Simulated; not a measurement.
Consider this structure.

```yaml
crystal:
  lattice:
    - [8.51864, 0.00000, 0.00000]
    - [0.00000, 8.51864, 0.00000]
    - [0.00000, 0.00000, 8.51864]
  atoms:
    - { symbol: As, position: [0.34787, 0.14512, 0.00000] }
    - { symbol: As, position: [0.14512, 0.00000, 0.65213] }
    - { symbol: As, position: [0.50000, 0.84787, 0.35488] }
    - { symbol: As, position: [0.35488, 0.50000, 0.15213] }
    - { symbol: As, position: [0.00000, 0.65213, 0.14512] }
    - { symbol: As, position: [0.35488, 0.50000, 0.84787] }
    - { symbol: As, position: [0.50000, 0.15213, 0.35488] }
    - { symbol: As, position: [0.00000, 0.34787, 0.14512] }
    - { symbol: As, position: [0.14512, 0.00000, 0.34787] }
    - { symbol: As, position: [0.65213, 0.14512, 0.00000] }
    - { symbol: As, position: [0.84787, 0.35488, 0.50000] }
    - { symbol: As, position: [0.15213, 0.35488, 0.50000] }
    - { symbol: Ir, position: [0.25000, 0.25000, 0.25000] }
    - { symbol: Ir, position: [0.75000, 0.25000, 0.25000] }
    - { symbol: Ir, position: [0.25000, 0.75000, 0.25000] }
    - { symbol: Ir, position: [0.25000, 0.25000, 0.75000] }
    - { symbol: As, position: [0.84787, 0.64512, 0.50000] }
    - { symbol: As, position: [0.64512, 0.50000, 0.15213] }
    - { symbol: As, position: [0.00000, 0.34787, 0.85488] }
    - { symbol: As, position: [0.85488, 0.00000, 0.65213] }
    - { symbol: As, position: [0.50000, 0.15213, 0.64512] }
    - { symbol: As, position: [0.85488, 0.00000, 0.34787] }
    - { symbol: As, position: [0.00000, 0.65213, 0.85488] }
    - { symbol: As, position: [0.50000, 0.84787, 0.64512] }
    - { symbol: As, position: [0.64512, 0.50000, 0.84787] }
    - { symbol: As, position: [0.15213, 0.64512, 0.50000] }
    - { symbol: As, position: [0.34787, 0.85488, 0.00000] }
    - { symbol: As, position: [0.65213, 0.85488, 0.00000] }
    - { symbol: Ir, position: [0.75000, 0.75000, 0.75000] }
    - { symbol: Ir, position: [0.25000, 0.75000, 0.75000] }
    - { symbol: Ir, position: [0.75000, 0.25000, 0.75000] }
    - { symbol: Ir, position: [0.75000, 0.75000, 0.25000] }
```

### Give a crystallographic description of this input.

Its composition is As3Ir. The structure has Im-3 (No. 204) symmetry and a body-centred cubic lattice. Cell content 24 As, 8 Ir; Z = 8. Each As atom has two As and two Ir in a distorted tetrahedral arrangement (2.47 to 2.59 Å to As, 2.46 Å to Ir) around it. The neighbours of Ir are six As in a distorted octahedral arrangement at 2.46 Å. The bonds build a three-dimensional framework.

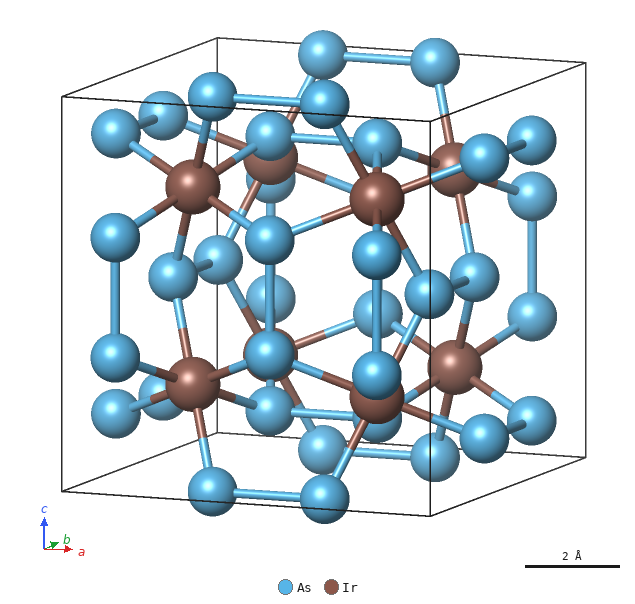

We look at a ball-and-stick model of the crystal slightly off an axis. Thin lines show the conventional unit cell, with boundary atoms drawn in all their periodic places.

Its origin is a structure listed in the Materials Project. Earlier steps of the study may have refined or changed the cell and positions. The program was used for an electronic-structure calculation on it.

Run time: the run behind this (16 atoms in its input) needed 44 s of wall time on one thread of AMD EPYC 9R14 (Zen 4), with a peak memory of 1.5 GiB. Launch command: `dft run input.yaml --threads 1 --pin off --max-ram 3072MiB --backend cpu --events-out ev --progress --plain --runs-dir out`. The host was shared, so the time is rough. The program was a development build.
